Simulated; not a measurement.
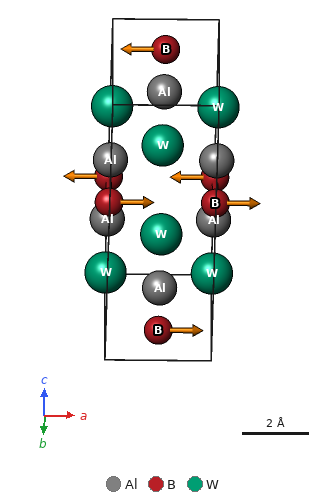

One vibrational mode of a crystal of AlBW at the zone centre. The orange arrows are the displacements of the atoms (eigenvector over the root of the mass), of arbitrary overall length and sign. Style: ball-and-stick. Shown: the conventional cell (2 times the calculation's cell), from a free direction. Lengths and directions refer to the drawn axes. Only the shorter bonds are drawn.

Theory: DFT PBE, scalar-relativistic, plane waves, PAW. Set-up: plane-wave cutoff 420 eV; k-point mesh 12 × 12 × 12; occupations fermi dirac; smearing width 0.15 eV; no spin polarisation.

The frequencies depend somewhat on the k-mesh and the smearing.

Give the symmetry, activity and frequency of this mode.

This is the B₁g mode at 473 cm⁻¹, optical level 12 of 15, counted from below, Raman-active by symmetry. The Al and W atoms hardly move; all motion is along a; atoms of one kind move against one another, with no net shift of their sublattice; the kinetic energy is shared as B 99 %, Al 1 %.

The PBE phonon run behind this took 20 min of wall time on one thread of AMD EPYC 7R43 (Zen 3), with a peak memory of 1.8 GiB. Launch command: `dft run input.yaml --threads 1 --pin off --max-ram 2560MiB --backend cpu --events-out ev --progress --plain --runs-dir out`. The host was shared, so the time is rough. The program was a development build.
